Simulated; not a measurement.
Bi2Te2S: single-point calculation (part 1 of 2)

The run: single-point calculation of Bi2Te2S (R-3m, 5 atoms in the cell). Method and program: DFT PBE, spin-orbit coupling, plane waves, PAW.

The structure derives from an entry of the Crystallography Open Database.

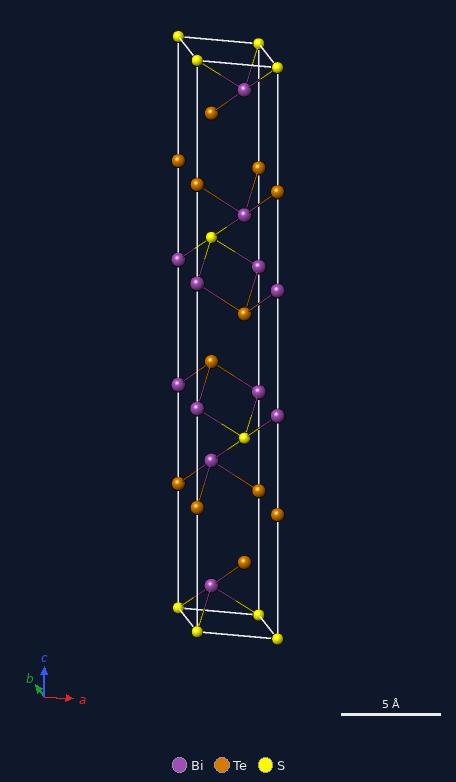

**Figure 1.** The structure as given in the input (ball-and-stick view of the cell 3 times as large as that of the calculation, set on its symmetry axes, seen slightly off an axis). An atom can appear more than once, as a periodic image. Near neighbours in the periodic cell (some may lie outside the picture): Bi has 3 S at 3.02 Å and 3 Te at 3.05 Å; Te has 3 Bi at 3.05 Å; S has 6 Bi at 3.02 Å.

Results in brief

| quantity | value |
| --- | --- |
| outcome | converged |
| space group (tolerance 0.01 Å) | R-3m (166) |
| electrons treated | 68 |
| free energy | −39745.3250 eV |
| Fermi energy | 8.261 eV |
| gap on the k-point mesh | 0.29 eV |
| net moment of the cell | 0.00 μB |
| integrated absolute moment | 0.00 μB |
| pressure | 1.03 GPa |
| largest force (length of the vector) | 0.132 eV/Å |
| hardware | 8 threads of AMD EPYC (Zen 3), 32 GiB of memory available, shared host |
| wall time | 40 s (CPU time 5.2 min) |
| peak memory | 2.4 GiB |

The input
```yaml
crystal:
  lattice:
    - [2.143050803, 1.237290958, 10.1492166608]
    - [-2.143050803, 1.237290958, 10.1492166608]
    - [0.0, -2.474581916, 10.1492166608]
  atoms:
    - { symbol: Bi, position: [0.609532247, 0.609532247, 0.609532247] }
    - { symbol: Bi, position: [0.390467753, 0.390467753, 0.390467753] }
    - { symbol: Te, position: [0.2174215426, 0.2174215426, 0.2174215426] }
    - { symbol: Te, position: [0.7825784574, 0.7825784574, 0.7825784574] }
    - { symbol: S, position: [0.0, 0.0, 0.0] }
basis:
  ecutwfc: 420
  ecutrho_ratio: 4
kpoints:
  mp_grid: { grid: [8, 8, 8] }
hamiltonian:
  xc: pbe
scf:
  occupations: { method: gaussian, width: 0.05 }
output:
  forces: true
  stress: true
  eigenvalues: true
  populations: true
  eigenstates:
    kpoints:
      - [0.3, 0.4, 0.4]
      - [0.304092926, 0.395907074, 0.4]
      - [0.295907074, 0.404092926, 0.4]
      - [0.302363052, 0.402363052, 0.395273897]
      - [0.297636948, 0.397636948, 0.404726103]
      - [0.319383576, 0.419383576, 0.419383576]
      - [0.280616424, 0.380616424, 0.380616424]
      - [0.304565065, 0.398776794, 0.39665814]
      - [0.295434935, 0.401223206, 0.40334186]
      - [0.316600393, 0.410812123, 0.413706258]
      - [0.283399607, 0.389187877, 0.386293742]
      - [0.315377188, 0.415377188, 0.410364398]
      - [0.284622812, 0.384622812, 0.389635602]
      - [0.314918473, 0.41019237, 0.408462496]
      - [0.285081527, 0.38980763, 0.391537504]
      - [0.1, 0.1, 0.1]
      - [0.104092926, 0.095907074, 0.1]
      - [0.095907074, 0.104092926, 0.1]
      - [0.102363052, 0.102363052, 0.095273897]
      - [0.097636948, 0.097636948, 0.104726103]
      - [0.119383576, 0.119383576, 0.119383576]
      - [0.080616424, 0.080616424, 0.080616424]
      - [0.104565065, 0.098776794, 0.09665814]
      - [0.095434935, 0.101223206, 0.10334186]
      - [0.116600393, 0.110812123, 0.113706258]
      - [0.083399607, 0.089187877, 0.086293742]
      - [0.115377188, 0.115377188, 0.110364398]
      - [0.084622812, 0.084622812, 0.089635602]
      - [0.114918473, 0.11019237, 0.108462496]
      - [0.085081527, 0.08980763, 0.091537504]
    de_dk: true
    e_range: [-0.7238382342863, 0.7382467166719]
magnetization:
  noncollinear: true
  spin_orbit: true
```

Run as:
```bash
dft run input.yaml --threads 8 --pin off --max-ram 15360MiB --backend cpu --events-out ev --progress --plain --runs-dir out
```

The program's output
```
basis.fft_grid_basis auto: the FFT boxes are laid along the combinations [[1, 0, -1], [0, 1, -1], [0, 0, 1]] of the cell's own vectors, 4.286, 4.286 and 10.447 Å long. The dense box has 30×30×72 points. Along the cell's own vectors, as sized, it would have 72×72×72, 5.76 times as many. Of the 12 symmetry operations that the crystal satisfies within crystal.symmetry.tolerance (time reversal apart; of a slab, those that keep its plane) the dense box along the cell's own vectors carries 12, and the one as laid loses 8 of those. basis.fft_grid_basis: typed keeps the cell's own vectors: state it where this run's energies or levels are differenced outside the engine with another run's, or held beside a run that keeps those vectors.
Engine: dft, x86_64-unknown-linux-gnu
Pseudopotentials: kind: paw_fr
Pseudopotential: Bi, paw_fr, valence charge 15, recommended cutoff 420 eV (normal), Bi.paw#standard-fr
Pseudopotential: Te, paw_fr, valence charge 16, recommended cutoff 420 eV (normal), Te.paw#standard-fr
Pseudopotential: S, paw_fr, valence charge 6, recommended cutoff 420 eV (normal), S.paw#standard-fr
Functional definition: PBE
  parameter kappa = 0.804
  parameter beta = 0.06672455060314922
  exchange = pbe_x(kappa = kappa, mu = beta*pi^2/3)
  correlation = pbe_c(beta = beta)
non-collinear run that drives no moment, with spin-orbit: no starting moment large enough to seed its density (crystal.atoms[].spin), no starting occupations that ask for one, no magnetisation constraint and no magnetic field, so the semilocal B_xc is pinned to zero
Crystal: 5 atoms, lattice volume = 161.469 Å³
Basis set: ecut = 420 eV, 3159 PW (Γ), FFT grids on a1−a3, a2−a3, a3, exchange–correlation on 60×60×144 points (8 copies of the dense FFT grid, shifted against one another)
Bands: 82, of which v1, the nominal top of the filled ones, is band 68 counted from 1 (67 counted from 0)
Symmetry: 12 space group operations + 12 with time reversal
Magnetic group: BNS 166.98 (UNI 1328), of the structure as read, at distance tolerance 5.4e-5 Å
k-points: 65 of 512
Projection manifold: j_resolved (fully-relativistic pseudo-atomic orbitals)
Non-local potential: Bi, projectors of the file, l = 0: 2, l = 1: 4, l = 2: 4, l = 3: 4
Non-local potential: Te, projectors of the file, l = 0: 2, l = 1: 4, l = 2: 4, l = 3: 4
Non-local potential: S, projectors of the file, l = 0: 2, l = 1: 4, l = 2: 4
PAW form: soft (Blöchl's): semilocal exchange-correlation on the pseudo side does not see the compensation charge
PAW one-centre angular grid: Bi, 590 points (default); XC on 96 Gauss nodes
PAW one-centre angular grid: Te, 590 points (default); XC on 64 Gauss nodes
PAW one-centre angular grid: S, 110 points (default); XC on 64 Gauss nodes
Initial density: superposition of atomic densities (chi_scale 0.1, normalization cell, long waves kept (reshape's long-wave potential 0.33 eV rms))
Initial wavefunctions: pseudopotential atomic-orbital guess
Functional: x = pbe(κ = 0.804, μ = 0.2195149727645171), c = pbe(β = 0.06672455060314922)
SCF iter   1: F=—  HF=-39745.738493 eV  |F-HF|=—  |Δ(HF+E_count)|=         —  Δρ=1.99e-2  dr2=3.58e0  dr2_m=0.00e0 (ungated)  ethr=3.10e-3  |M|=0.00e0 ∫|m|=0.00e0 μB  |m|>n=0.0e0 m-floor=0.0e0 τ_xc=0.0e0  β_m=0.30  ⟨swp⟩=8.4  Hψ=13233  notcnv=0  defer=44
preconditioner: auto → Resta (q_TF=auto, 2.362 Å⁻¹)  ε∞=4.4  [insulator: Δε(μ)=0.174 eV  Ē_g=8.385 eV  σ=0.050 eV  W_gap=0.99  n_scr=36 (ndim 8)  ℏωp=15.5 eV  f_vac=0.014  D(μ)=0.01/eV (n_scr^D=0)  ε∞_Penn≈4.4]
spin=Noncollinear: Resta preconditioning applied to the charge; magnetization (m_x, m_y, m_z) channels mix plain (no charge-response kernel on spin).
SCF iter   2: F=—  HF=-39745.365313 eV  |F-HF|=—  |Δ(HF+E_count)|=   3.73e-1  Δρ=1.20e-2  dr2=4.35e-1  dr2_m=0.00e0 (ungated)  ethr=3.10e-3  |M|=0.00e0 ∫|m|=0.00e0 μB  |m|>n=0.0e0 m-floor=0.0e0 τ_xc=0.0e0  β_m=0.38  ⟨swp⟩=2.8  Hψ=3406  notcnv=0  defer=530
SCF iter   3: F=—  HF=-39745.319532 eV  |F-HF|=—  |Δ(HF+E_count)|=   4.58e-2  Δρ=6.80e-3  dr2=7.86e-2  dr2_m=0.00e0 (ungated)  ethr=6.40e-4  |M|=0.00e0 ∫|m|=0.00e0 μB  |m|>n=0.0e0 m-floor=0.0e0 τ_xc=0.0e0  β_m=0.58  ⟨swp⟩=2.0  Hψ=3111  notcnv=0  defer=530
SCF iter   4: F=—  HF=-39745.322413 eV  |F-HF|=—  |Δ(HF+E_count)|=   2.88e-3  Δρ=1.82e-3  dr2=5.32e-3  dr2_m=0.00e0 (ungated)  ethr=1.16e-4  |M|=0.00e0 ∫|m|=0.00e0 μB  |m|>n=0.0e0 m-floor=0.0e0 τ_xc=0.0e0  β_m=0.67  ⟨swp⟩=2.0  Hψ=3132  notcnv=0  defer=530
SCF iter   5: F=—  HF=-39745.324720 eV  |F-HF|=—  |Δ(HF+E_count)|=   2.31e-3  Δρ=3.83e-4  dr2=2.64e-4  dr2_m=0.00e0 (ungated)  ethr=7.82e-6  |M|=0.00e0 ∫|m|=0.00e0 μB  |m|>n=0.0e0 m-floor=0.0e0 τ_xc=0.0e0  β_m=0.80  ⟨swp⟩=2.0  Hψ=3279  notcnv=0  defer=530
SCF iter   6: F=—  HF=-39745.325045 eV  |F-HF|=—  |Δ(HF+E_count)|=   3.24e-4  Δρ=1.18e-4  dr2=3.37e-5  dr2_m=0.00e0 (ungated)  ethr=3.88e-7  |M|=0.00e0 ∫|m|=0.00e0 μB  |m|>n=0.0e0 m-floor=0.0e0 τ_xc=0.0e0  β_m=0.90  ⟨swp⟩=2.0  Hψ=3325  notcnv=0  defer=530
SCF iter   7: F=—  HF=-39745.325110 eV  |F-HF|=—  |Δ(HF+E_count)|=   6.55e-5  Δρ=2.29e-5  dr2=9.76e-7  dr2_m=0.00e0 (ungated)  ethr=4.95e-8  |M|=0.00e0 ∫|m|=0.00e0 μB  |m|>n=0.0e0 m-floor=0.0e0 τ_xc=0.0e0  β_m=0.95  ⟨swp⟩=2.0  Hψ=3634  notcnv=0  defer=530
SCF iter   8: F=—  HF=-39745.324980 eV  |F-HF|=—  |Δ(HF+E_count)|=   1.30e-4  Δρ=6.61e-6  dr2=7.88e-8  dr2_m=0.00e0 (ungated)  ethr=1.44e-9  |M|=0.00e0 ∫|m|=0.00e0 μB  |m|>n=0.0e0 m-floor=0.0e0 τ_xc=0.0e0  β_m=0.92  ⟨swp⟩=2.0  Hψ=4875  notcnv=0  defer=530
SCF iter   9: F=—  HF=-39745.324980 eV  |F-HF|=—  |Δ(HF+E_count)|=   7.97e-8  Δρ=1.85e-6  dr2=8.74e-9  dr2_m=0.00e0 (ungated)  ethr=1.16e-10  |M|=0.00e0 ∫|m|=0.00e0 μB  |m|>n=0.0e0 m-floor=0.0e0 τ_xc=0.0e0  β_m=0.96  ⟨swp⟩=2.0  Hψ=4611  notcnv=0  defer=530
SCF iter  10: F=—  HF=-39745.324980 eV  |F-HF|=—  |Δ(HF+E_count)|=   1.82e-8  Δρ=6.64e-7  dr2=2.68e-9  dr2_m=0.00e0 (ungated)  ethr=1.29e-11  |M|=0.00e0 ∫|m|=0.00e0 μB  |m|>n=0.0e0 m-floor=0.0e0 τ_xc=0.0e0  β_m=0.98  ⟨swp⟩=2.0  Hψ=3367  notcnv=0  defer=530
SCF iter  11: F=—  HF=-39745.324980 eV  |F-HF|=—  |Δ(HF+E_count)|=   1.81e-9  Δρ=5.19e-7  dr2=1.66e-9  dr2_m=0.00e0 (ungated)  ethr=3.94e-12  |M|=0.00e0 ∫|m|=0.00e0 μB  |m|>n=0.0e0 m-floor=0.0e0 τ_xc=0.0e0  β_m=0.84  ⟨swp⟩=2.0  Hψ=3231  notcnv=0  defer=530
SCF iter  12: F=—  HF=-39745.324980 eV  |F-HF|=—  |Δ(HF+E_count)|=  5.82e-11  Δρ=1.74e-7  dr2=8.84e-11  dr2_m=0.00e0 (ungated)  ethr=2.44e-12  |M|=0.00e0 ∫|m|=0.00e0 μB  |m|>n=0.0e0 m-floor=0.0e0 τ_xc=0.0e0  β_m=0.89  ⟨swp⟩=2.0  Hψ=2942  notcnv=0  defer=530
SCF iter  13: F=-39745.324980 eV  HF=-39745.324980 eV  |F-HF|=0.00e0  |Δ(HF+E_count)|=  4.37e-11  Δρ=4.47e-8  dr2=5.07e-12  dr2_m=0.00e0 (ungated)  ethr=1.00e-12  |M|=0.00e0 ∫|m|=0.00e0 μB  |m|>n=0.0e0 m-floor=0.0e0 τ_xc=0.0e0  ⟨swp⟩=14.6  Hψ=16881  notcnv=0
SCF 1 converged in 13 iterations: F = -39745.324980 eV  dr2 = 5.07e-12
  greatest PAW one-centre occupation: 0.997 electrons in one spin orbital (limit 2), on the Te atom at site 3 (counted from 0), in its partial waves of l = 2
```

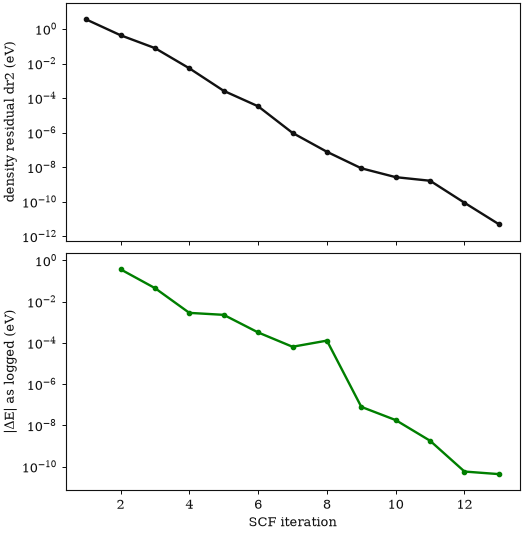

**Figure 2.** Convergence of the self-consistent field: density residual dr2 and size of the energy change against the SCF iteration. The residual falls at every step.

```
NSCF: frozen V_eff on 30 k-points
SCF converged after 13 iterations
Magnetization: |M| = 0.0000 μB,  M = (+0.0000, +0.0000, +0.0000) μB
Absolute magnetization: 0.0000 μB (∫|m|)
  site 0: m = (+0.0000, +0.0000, +0.0000) μB, |m| = 0.0000 μB  (R = 1.25 Å)
  site 1: m = (+0.0000, +0.0000, +0.0000) μB, |m| = 0.0000 μB  (R = 1.25 Å)
  site 2: m = (+0.0000, +0.0000, +0.0000) μB, |m| = 0.0000 μB  (R = 1.26 Å)
  site 3: m = (+0.0000, +0.0000, +0.0000) μB, |m| = 0.0000 μB  (R = 1.26 Å)
  site 4: m = (+0.0000, +0.0000, +0.0000) μB, |m| = 0.0000 μB  (R = 1.25 Å)
Free energy (F): -39745.324980 eV
Harris-Foulkes:  -39745.324980 eV  (|F-HF|=0.00e0)
Internal energy: -39745.324980 eV  (E = F + TS)
E sigma→0 (E₀):  -39745.324980 eV
Entropy (-TS):   -0.000000 eV (-0.000 meV/atom)
Fermi energy:    8.260773 eV
```
